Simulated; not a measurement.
**Two runs on InSb**

System: InSb (Pmm2, 2 atoms in the cell).
Method of run 1: DFT, PBE, all-electron LAPW, scalar-relativistic, no spin polarisation.

The structure derives from an entry of the Crystallography Open Database. Text and figures count atoms from 1; the logs count them from 0 in places.

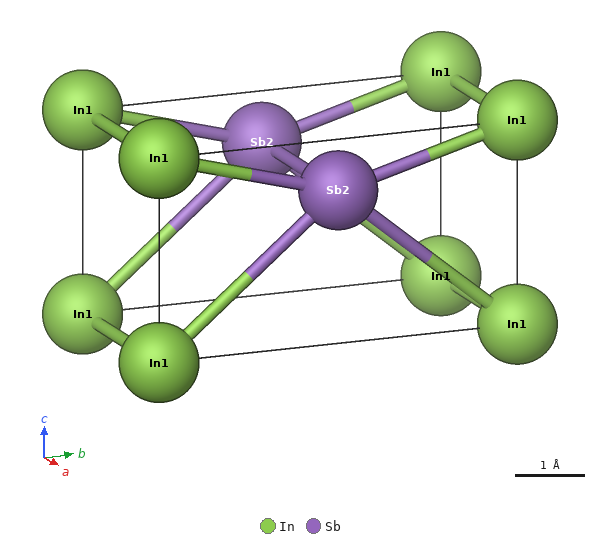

The structure as given in the input (ball-and-stick view of the cell of the calculation, seen slightly off an axis; atoms are numbered from 1 in the order of the input).

### The input, run 1
```yaml
crystal:
  lattice:
    - [2.919, 0.0, 0.0]
    - [0.0, 5.618, 0.0]
    - [0.0, 0.0, 3.066]
  atoms:
    - { symbol: In, position: [0.0, 0.0, 0.0] }
    - { symbol: Sb, position: [0.0, 0.5, 0.75] }
kpoints:
  mp_grid: { grid: [12, 7, 12] }
scf:
  occupations: { method: fermi_dirac, width: 0.05 }
hamiltonian:
  xc: pbe
  pseudopotentials:
    kind: all_electron
    lapw: { basis_error: 0.001, muffin_tin_radii: { In: 0.874, Sb: 0.874 } }
output:
  forces: true
  stress: true
  eigenvalues: true
```

Hardware: 1 thread of an x86-64 CPU, shared host.

### Output, shortened to warnings, some set-up lines, iterations and results (run 1)
```
WARN: Davidson cushion dropped: with the persistent Ritz cushion the entry's largest phase would hold 2.53 GiB against the 2.50 GiB of host memory that it is held to; no solve now takes extra bands over from the last
Basis set: ecut = 747.3038960492195 eV, 2341 PW (Γ), exchange–correlation at level 2
Symmetry: 4 space group operations
k-points: 196 of 1008 (time reversal used)
Initial density: superposition of atomic densities (chi_scale 0.1, normalization cell, long waves kept (reshape's long-wave potential 0.07 eV rms))
[...]
SCF iter   1: F=—  HF=-336413.833255 eV  |F-HF|=—  |Δ(HF+E_count)|=         —  Δρ=1.64e-2  dr2=1.36e-1  ethr=1.70e-4  ⟨swp⟩=3.2  Hψ=53514  notcnv=0
SCF iter   2: F=—  HF=-336413.813891 eV  |F-HF|=—  |Δ(HF+E_count)|=   1.94e-2  Δρ=5.13e-3  dr2=1.09e-2  ethr=1.36e-5  ⟨swp⟩=2.0  Hψ=45348  notcnv=0
SCF iter   3: F=—  HF=-336413.805549 eV  |F-HF|=—  |Δ(HF+E_count)|=   8.34e-3  Δρ=1.91e-3  dr2=1.75e-3  ethr=1.36e-5  ⟨swp⟩=3.1  Hψ=27244  notcnv=0  defer=6
SCF iter   4: F=—  HF=-336413.803823 eV  |F-HF|=—  |Δ(HF+E_count)|=   1.73e-3  Δρ=6.05e-4  dr2=1.78e-4  ethr=2.18e-6  ⟨swp⟩=3.0  Hψ=25345  notcnv=0
SCF iter   5: F=—  HF=-336413.803783 eV  |F-HF|=—  |Δ(HF+E_count)|=   4.02e-5  Δρ=1.44e-4  dr2=1.00e-5  ethr=2.23e-7  ⟨swp⟩=3.0  Hψ=25158  notcnv=0
SCF iter   6: F=—  HF=-336413.803780 eV  |F-HF|=—  |Δ(HF+E_count)|=   2.21e-6  Δρ=2.94e-5  dr2=4.20e-7  ethr=1.25e-8  ⟨swp⟩=3.0  Hψ=25632  notcnv=0
SCF iter   7: F=-336413.803780 eV  HF=-336413.803780 eV  |F-HF|=1.11e-9  |Δ(HF+E_count)|=   1.32e-7  Δρ=7.38e-6  dr2=2.27e-8  ethr=5.24e-10  ⟨swp⟩=3.0  Hψ=25758  notcnv=0
SCF 1 converged in 7 iterations: F = -336413.803780 eV  dr2 = 2.27e-8
SCF converged after 7 iterations
Free energy (F): -336413.803780 eV
Harris-Foulkes:  -336413.803780 eV  (|F-HF|=1.11e-9)
Internal energy: -336413.796454 eV  (E = F + TS)
E sigma→0 (E₀):  -336413.800117 eV
Entropy (-TS):   -0.007326 eV (-3.663 meV/atom)
Fermi energy:    14.994008 eV
--- Per-component energies (eV) ---
  E_band       = -21924.472177
  E_kinetic    = 353866.726981
  E_xc         = -8998.579043
  E_electrostatic = -681281.944392  (all electrons and nuclei)
  E_smearing   = -0.007326  (= −TS)
  E_closure    = 0.000000  (closes the sum)
  E_atoms      = -336407.490643  (free atoms, spherical and without spin; not in F)
  Σ components = -336413.803780   (vs F -336413.803780, Δ=0.00e0)
  Basis errors (estimates in eV, not in F): energy 4.3e-4 per atom: plane waves 4.1e-4 (2.7e-4 summed), levels above the bands 5.0e-93, relativity 1.7e-7, radial functions 1.4e-5, core shells 2.1e-11; eigenvalues (radial functions only) 3.6e-5; not estimated: angular momenta, meshes, grids; target …
--- Forces (eV/Å), atoms counted from 1 ---
  atom   1  In     0.00000000     0.00000000     0.21577376
  atom   2  Sb     0.00000000     0.00000000    -0.21570714
  max |Σ_I F_I| component: 6.66e-5 eV/Å
--- Stress (GPa, compression-positive) ---
       11.022572       0.000000       0.000000
        0.000000      13.000883       0.000000
        0.000000       0.000000       5.559238
  P = ⅓ Tr σ = 9.8609 GPa (98.609 kbar)
```

The input of run 2 differs as follows (lines with − go, lines with + come):
```diff
-    lapw: { basis_error: 0.001, muffin_tin_radii: { In: 0.874, Sb: 0.874 } }
+    lapw: { basis_error: 0.001, muffin_tin_radii: { In: 1.048, Sb: 1.048 } }
```

What does this change do to the results?

The energy doesn't change within 0.01 meV per atom. The number of SCF iterations is the same. The plane waves at Γ go from 2341 to 1301.

### Output, shortened to warnings, some set-up lines, iterations and results (run 2)
```
Basis set: ecut = 507.02560833056623 eV, 1301 PW (Γ), exchange–correlation at level 2
Symmetry: 4 space group operations
k-points: 196 of 1008 (time reversal used)
Initial density: superposition of atomic densities (chi_scale 0.1, normalization cell, long waves kept (reshape's long-wave potential 0.07 eV rms))
[...]
SCF iter   1: F=—  HF=-336413.833331 eV  |F-HF|=—  |Δ(HF+E_count)|=         —  Δρ=1.56e-2  dr2=1.16e-1  ethr=1.52e-4  ⟨swp⟩=2.9  Hψ=53613  notcnv=0
SCF iter   2: F=—  HF=-336413.816674 eV  |F-HF|=—  |Δ(HF+E_count)|=   1.67e-2  Δρ=3.30e-3  dr2=5.20e-3  ethr=6.84e-6  ⟨swp⟩=2.0  Hψ=45140  notcnv=0
SCF iter   3: F=—  HF=-336413.807278 eV  |F-HF|=—  |Δ(HF+E_count)|=   9.40e-3  Δρ=1.92e-3  dr2=1.98e-3  ethr=6.84e-6  ⟨swp⟩=3.0  Hψ=27700  notcnv=0
SCF iter   4: F=—  HF=-336413.804046 eV  |F-HF|=—  |Δ(HF+E_count)|=   3.23e-3  Δρ=7.37e-4  dr2=2.82e-4  ethr=2.61e-6  ⟨swp⟩=2.0  Hψ=25144  notcnv=0
SCF iter   5: F=—  HF=-336413.803792 eV  |F-HF|=—  |Δ(HF+E_count)|=   2.54e-4  Δρ=1.65e-4  dr2=1.33e-5  ethr=3.71e-7  ⟨swp⟩=2.1  Hψ=25161  notcnv=0
SCF iter   6: F=—  HF=-336413.803779 eV  |F-HF|=—  |Δ(HF+E_count)|=   1.30e-5  Δρ=3.18e-5  dr2=6.40e-7  ethr=1.75e-8  ⟨swp⟩=3.0  Hψ=25422  notcnv=0
SCF iter   7: F=-336413.803779 eV  HF=-336413.803779 eV  |F-HF|=1.34e-9  |Δ(HF+E_count)|=   3.43e-7  Δρ=8.82e-6  dr2=3.51e-8  ethr=8.42e-10  ⟨swp⟩=2.4  Hψ=25233  notcnv=0
SCF 1 converged in 7 iterations: F = -336413.803779 eV  dr2 = 3.51e-8
SCF converged after 7 iterations
Free energy (F): -336413.803779 eV
Harris-Foulkes:  -336413.803779 eV  (|F-HF|=1.34e-9)
Internal energy: -336413.796452 eV  (E = F + TS)
E sigma→0 (E₀):  -336413.800116 eV
Entropy (-TS):   -0.007326 eV (-3.663 meV/atom)
Fermi energy:    14.994004 eV
--- Per-component energies (eV) ---
  E_band       = -18618.483798
  E_kinetic    = 353866.784573
  E_xc         = -8998.581170
  E_electrostatic = -681281.999855  (all electrons and nuclei)
  E_smearing   = -0.007326  (= −TS)
  E_closure    = 0.000000  (closes the sum)
  E_atoms      = -336407.490643  (free atoms, spherical and without spin; not in F)
  Σ components = -336413.803779   (vs F -336413.803779, Δ=0.00e0)
  Basis errors (estimates in eV, not in F): energy 4.6e-4 per atom: plane waves 4.2e-4 (2.6e-4 summed), levels above the bands 5.0e-93, relativity 4.5e-8, radial functions 3.4e-5, core shells 5.6e-7; eigenvalues (radial functions only) 1.8e-4; not estimated: angular momenta, meshes, grids; target …
--- Forces (eV/Å), atoms counted from 1 ---
  atom   1  In     0.00000000     0.00000000     0.21574574
  atom   2  Sb     0.00000000     0.00000000    -0.21578161
  max |Σ_I F_I| component: 3.59e-5 eV/Å
--- Stress (GPa, compression-positive) ---
       11.024256       0.000000       0.000000
        0.000000      13.002633       0.000000
        0.000000       0.000000       5.560757
  P = ⅓ Tr σ = 9.8625 GPa (98.625 kbar)
```

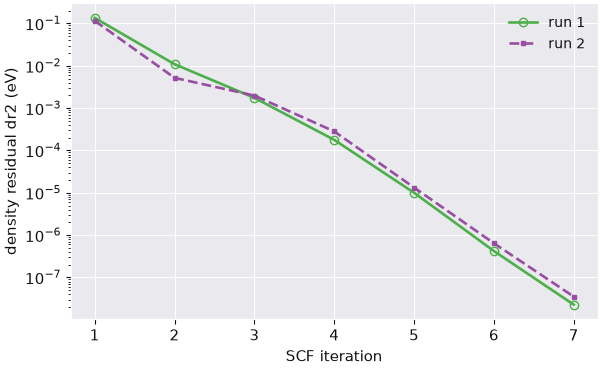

Convergence of the two runs: density residual dr2 against the SCF iteration. Run 1 takes 7 iterations in all, and run 2 takes 7.

### The two runs side by side

```tsv
quantity	run 1	run 2
outcome	converged	converged
free energy per atom (eV)	−168206.9019	−168206.9019
energy per atom, smearing taken to zero (eV)	−168206.9001	−168206.9001
pressure (GPa)	9.86	9.86
largest force (eV/Å)	0.216	0.216
SCF iterations	7	7
irreducible k-points	196	196
plane waves at Γ	2341	1301
wall time (shared host)	8.9 min	4.4 min
```
